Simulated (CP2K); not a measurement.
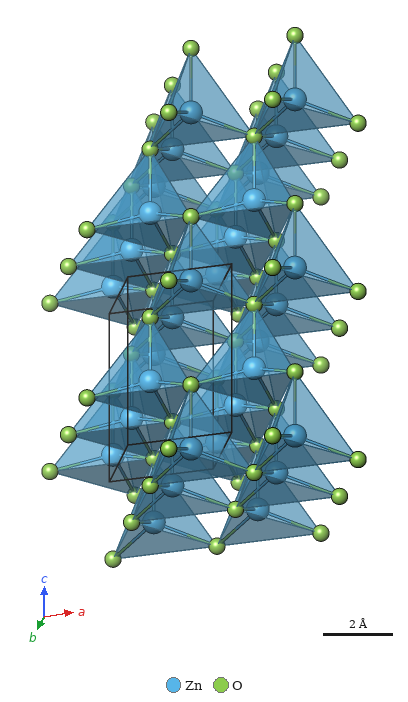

Fig. 1: The structure as given in the input (polyhedral view of the cell of the calculation, repeated 2 × 3 × 2, seen at an oblique angle; polyhedra are completed across the faces of the cell).

**Single-point calculation of ZnO**

The run: single-point calculation of ZnO (P6₃mc, 4 atoms in the cell). Method and program: with the settings of its input (CP2K 2026.2).

The structure derives from an entry of the Crystallography Open Database. The geometry comes from this level: r2SCAN. It belongs to a series of runs on one base structure; here: XC_FUNCTIONAL = BLYP.

The input
```
&GLOBAL
 PROJECT run
 RUN_TYPE ENERGY_FORCE
 PRINT_LEVEL LOW
&END GLOBAL
&FORCE_EVAL
 METHOD QS
 STRESS_TENSOR ANALYTICAL
 &DFT
  BASIS_SET_FILE_NAME BASIS_MOLOPT
  POTENTIAL_FILE_NAME GTH_POTENTIALS
  &QS
   EXTRAPOLATION USE_GUESS
  &END QS
  &MGRID
   CUTOFF 500
   REL_CUTOFF 50
  &END MGRID
  &XC
   &XC_FUNCTIONAL BLYP
   &END XC_FUNCTIONAL
  &END XC
  &KPOINTS
   SCHEME MONKHORST-PACK 5 5 5
   SYMMETRY F
   FULL_GRID F
  &END KPOINTS
  &SCF
   ADDED_MOS 10
   EPS_SCF 1e-6
   MAX_SCF 80
   &DIAGONALIZATION
   &END DIAGONALIZATION
   &MIXING
    METHOD BROYDEN_MIXING
    ALPHA 0.3
   &END MIXING
   &SMEAR
    METHOD FERMI_DIRAC
    ELECTRONIC_TEMPERATURE [K] 232
   &END SMEAR
   &PRINT
    &ITERATION_INFO
    &END ITERATION_INFO
   &END PRINT
  &END SCF
  &PRINT
   &BAND_STRUCTURE
    FILE_NAME bands.bs
    ADDED_MOS 6
    &KPOINT_SET
     UNITS B_VECTOR
     SPECIAL_POINT 0.00000000 0.00000000 0.00000000
     NPOINTS 0
    &END KPOINT_SET
    &KPOINT_SET
     UNITS B_VECTOR
     SPECIAL_POINT 0.50000000 0.00000000 0.00000000
     NPOINTS 0
    &END KPOINT_SET
    &KPOINT_SET
     UNITS B_VECTOR
     SPECIAL_POINT 0.33333333 0.33333333 0.00000000
     NPOINTS 0
    &END KPOINT_SET
    &KPOINT_SET
     UNITS B_VECTOR
     SPECIAL_POINT 0.00000000 0.00000000 0.50000000
     NPOINTS 0
    &END KPOINT_SET
    &KPOINT_SET
     UNITS B_VECTOR
     SPECIAL_POINT 0.50000000 0.00000000 0.50000000
     NPOINTS 0
    &END KPOINT_SET
    &KPOINT_SET
     UNITS B_VECTOR
     SPECIAL_POINT 0.33333333 0.33333333 0.50000000
     NPOINTS 0
    &END KPOINT_SET
   &END BAND_STRUCTURE
  &END PRINT
 &END DFT
 &SUBSYS
  &CELL
   A 3.23535221 0.00000000 0.00000000
   B -1.61767611 2.80189720 0.00000000
   C 0.00000000 -0.00000000 5.21091312
  &END CELL
  &COORD
   SCALED
   Zn 0.33333333 0.66666667 0.49965511
   Zn 0.66666667 0.33333333 -0.00034489
   O 0.66666667 0.33333333 0.37935489
   O 0.33333333 0.66666667 0.87935489
  &END COORD
  &KIND Zn
   BASIS_SET DZVP-MOLOPT-SR-GTH
   POTENTIAL GTH-PBE
  &END KIND
  &KIND O
   BASIS_SET DZVP-MOLOPT-SR-GTH
   POTENTIAL GTH-PBE
  &END KIND
 &END SUBSYS
 &PRINT
  &STRESS_TENSOR
  &END STRESS_TENSOR
  &FORCES
  &END FORCES
 &END PRINT
&END FORCE_EVAL
```

Hardware: 2 threads of Arm Neoverse V1, 24 GiB of memory available, shared host.

Launch command:
```bash
cp2k.psmp -i run.inp
```

The program's output
```
n_b1sb

 CP2K| version string:                                       CP2K version 2026.2
 CP2K|            -lib tblite libvori libbqb
 CP2K| Input file name                                                   run.inp

 GLOBAL| Force Environment number                                              1
 GLOBAL| Cholesky decomposition library                                ScaLAPACK
 GLOBAL| Direct generalized diagonalization requested                          F
 GLOBAL| Matrix multiplication library                                 ScaLAPACK

 GENERATE|  Preliminary Number of Bonds generated:                             0
 GENERATE|  Achieved consistency in connectivity generation.

 *******************************************************************************
 *******************************************************************************
 **                                                                           **
 **     #####                         ##              ##                      **
 **    ##   ##            ##          ##              ##                      **
 **   ##     ##                       ##            ######                    **
 **   ##     ##  ##   ##  ##   #####  ##  ##   ####   ##    #####    #####    **
 **   ##     ##  ##   ##  ##  ##      ## ##   ##      ##   ##   ##  ##   ##   **
 **   ##  ## ##  ##   ##  ##  ##      ####     ###    ##   ######   ######    **
 **    ##  ###   ##   ##  ##  ##      ## ##      ##   ##   ##       ##        **
 **     #######   #####   ##   #####  ##  ##  ####    ##    #####   ##        **
 **           ##                                                    ##        **
 **                                                                           **
 **                                                ... make the atoms dance   **
 **                                                                           **
 **                      J. Chem. Phys. 152, 194103 (2020)                    **
 **                                                                           **
 *******************************************************************************

 TOTAL NUMBERS AND MAXIMUM NUMBERS

  Total number of            - Atomic kinds:                                   2
                             - Atoms:                                          4
                             - Shell sets:                                     4
                             - Shells:                                        24
                             - Primitive Cartesian functions:                 22
                             - Cartesian basis functions:                     88
                             - Spherical basis functions:                     76

  Maximum angular momentum of- Orbital basis functions:                        3
                             - Local part of the GTH pseudopotential:          2
                             - Non-local part of the GTH pseudopotential:      4

 SCF PARAMETERS         Density guess:                                    ATOMIC
                        --------------------------------------------------------
                        max_scf:                                              80
                        max_scf_history:                                       0
                        max_diis:                                              4
                        --------------------------------------------------------
                        eps_scf:                                        1.00E-06
                        eps_scf_history:                                0.00E+00
                        eps_diis:                                       1.00E-01
                        eps_eigval:                                     1.00E-05
                        --------------------------------------------------------
                        level_shift [a.u.]:                             0.000000
                        added MOs                                        10    0
                        --------------------------------------------------------
                        Mixing method:                            BROYDEN_MIXING
                                                charge density mixing in g-space
                        --------------------------------------------------------
                        Smear method:                                FERMI_DIRAC
                        Electronic temperature [K]:                        232.0
                        Electronic temperature [a.u.]:                  7.35E-04
                        Accuracy threshold:                             1.00E-10
                        --------------------------------------------------------
                        No outer SCF

 Extrapolation method: initial_guess

 Number of electrons:                                                         36
 Number of occupied orbitals:                                                 18
 Number of molecular orbitals:                                                28

 Number of orbital functions:                                                 76
 Number of independent orbital functions:                                     76

 SCF WAVEFUNCTION OPTIMIZATION

  ------------------------------------------------------------------------------
     1 NoMix/Diag. 0.30E+00    1.2     1.85293084      -153.3008441273 -1.53E+02
     2 Broy./Diag. 0.30E+00    1.7     0.28462413      -149.4825801846  3.82E+00
     3 Broy./Diag. 0.30E+00    1.7     0.05571628      -152.7525401370 -3.27E+00
     4 Broy./Diag. 0.30E+00    1.7     0.00811265      -153.2058643752 -4.53E-01
     5 Broy./Diag. 0.30E+00    1.7     0.00684514      -153.1757481380  3.01E-02
     6 Broy./Diag. 0.30E+00    1.7     0.00191941      -153.1942909873 -1.85E-02
     7 Broy./Diag. 0.30E+00    1.7     0.00008381      -153.1658265032  2.85E-02
     8 Broy./Diag. 0.30E+00    1.7     0.00010138      -153.1677028669 -1.88E-03
     9 Broy./Diag. 0.30E+00    1.7     0.00000253      -153.1679092233 -2.06E-04
    10 Broy./Diag. 0.30E+00    1.7     0.00000570      -153.1678810142  2.82E-05
    11 Broy./Diag. 0.30E+00    1.7     0.00000076      -153.1678951090 -1.41E-05

  *** SCF run converged in    11 steps ***

  Electronic density on regular grids:        -35.9999999494        0.0000000506
  Core density on regular grids:               35.9999999974       -0.0000000026
  Total charge density on r-space grids:        0.0000000480
  Total charge density g-space grids:           0.0000000480

  Overlap energy of the core charge distribution:               0.00000000682404
  Self energy of the core charge distribution:               -242.35300245383482
  Core Hamiltonian energy:                                     75.13382056631600
  Hartree energy:                                              39.25607223141275
  Exchange-correlation energy:                                -25.20478545970993
  Electronic entropic energy:                                  -0.00000000000007
  Fermi energy:                                                 0.16974852974747

  Total energy:                                              -153.16789510899198
  Total energy (extrapolated to T->0):                       -153.16789510899196

 KPOINTS| Band Structure Calculation
 KPOINTS| Number of k-point sets                                               6
 KPOINTS| Number of added MOs/bands                                            6
 KPOINTS| Number of k-points in set    1                                       1
 KPOINTS| In units of b-vector [2pi/Bohr]
 KPOINTS| Special point     1 not specifi     0.000000     0.000000     0.000000
 KPOINTS| Time for k-point line                                            0.008
 KPOINTS| Number of k-points in set    2                                       1
 KPOINTS| In units of b-vector [2pi/Bohr]
 KPOINTS| Special point     1 not specifi     0.500000     0.000000     0.000000
 KPOINTS| Time for k-point line                                            0.008
 KPOINTS| Number of k-points in set    3                                       1
 KPOINTS| In units of b-vector [2pi/Bohr]
 KPOINTS| Special point     1 not specifi     0.333333     0.333333     0.000000
 KPOINTS| Time for k-point line                                            0.008
 KPOINTS| Number of k-points in set    4                                       1
 KPOINTS| In units of b-vector [2pi/Bohr]
 KPOINTS| Special point     1 not specifi     0.000000     0.000000     0.500000
 KPOINTS| Time for k-point line                                            0.008
 KPOINTS| Number of k-points in set    5                                       1
 KPOINTS| In units of b-vector [2pi/Bohr]
 KPOINTS| Special point     1 not specifi     0.500000     0.000000     0.500000
 KPOINTS| Time for k-point line                                            0.008
 KPOINTS| Number of k-points in set    6                                       1
 KPOINTS| In units of b-vector [2pi/Bohr]
 KPOINTS| Special point     1 not specifi     0.333333     0.333333     0.500000
 KPOINTS| Time for k-point line                                            0.008

 ENERGY| Total FORCE_EVAL ( QS ) energy [hartree]           -153.167897443019797

 FORCES| Atomic forces [hartree/bohr]
 FORCES|   Atom     x               y               z               |f|
 FORCES|      1 -8.67226078E-06  4.98640394E-06  5.22211029E-04   5.22306836E-04
 FORCES|      2  8.67223772E-06 -4.98841555E-06  5.22177919E-04   5.22273752E-04
 FORCES|      3  7.03779483E-06 -4.06537472E-06  7.47968562E-03   7.47969004E-03
 FORCES|      4 -7.03779565E-06  4.06740744E-06  7.47966260E-03   7.47966702E-03
 FORCES| Sum    -2.38749663E-11  2.11001219E-11  1.60037372E-02
 FORCES| Total atomic force                                       1.60037372E-02

 STRESS| Analytical stress tensor [bar]
 STRESS|                        x                   y                   z
 STRESS|      x        1.31900762007E+05  -1.37747642513E+02   3.89847063786E-07
 STRESS|      y       -1.37747642513E+02   1.31741737203E+05  -7.88030023175E-03
 STRESS|      z        3.89847063786E-07  -7.88030023175E-03   1.34358354972E+05
 STRESS| 1/3 Trace                                             1.32666951394E+05
 STRESS| Determinant                                           2.33472048641E+15

 STRESS| Eigenvectors and eigenvalues of the analytical stress tensor [bar]
 STRESS|                        1                   2                   3
 STRESS| Eigenvalues   1.31662200446E+05   1.31980298765E+05   1.34358354972E+05
 STRESS|      x           0.500038281078      0.866003301066      0.000000169460
 STRESS|      y           0.866003301062     -0.500038281075     -0.000003020557
 STRESS|      z           0.000002531076     -0.000001657147      0.999999999995
```

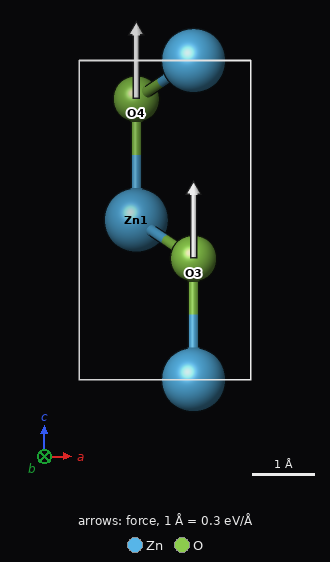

Fig. 2: Forces on the atoms as white arrows (ball-and-stick view of the cell of the calculation, along the b axis; atoms are numbered from 1 in the order of the input); the smallest are left out. The largest act on O3, O4 (0.38 eV/Å). The geometry is not a stationary point of this energy.

Key numbers

| quantity | value |
| --- | --- |
| outcome | converged |
| space group (tolerance 0.01 Å) | P6₃mc (186) |
| electrons treated | 36 |
| free energy | −4167.9108 eV |
| band gap | 0.97 eV |
| pressure | 13.27 GPa |
| largest force (length of the vector) | 0.385 eV/Å |
| wall time | 25 s (CPU time 42 s) |
| peak memory | 0.33 GiB |

Notes

Settings noted for this run: XC_FUNCTIONAL = BLYP. The cell is under a pressure of 13.3 GPa at this level, so it is not at its volume of zero pressure.
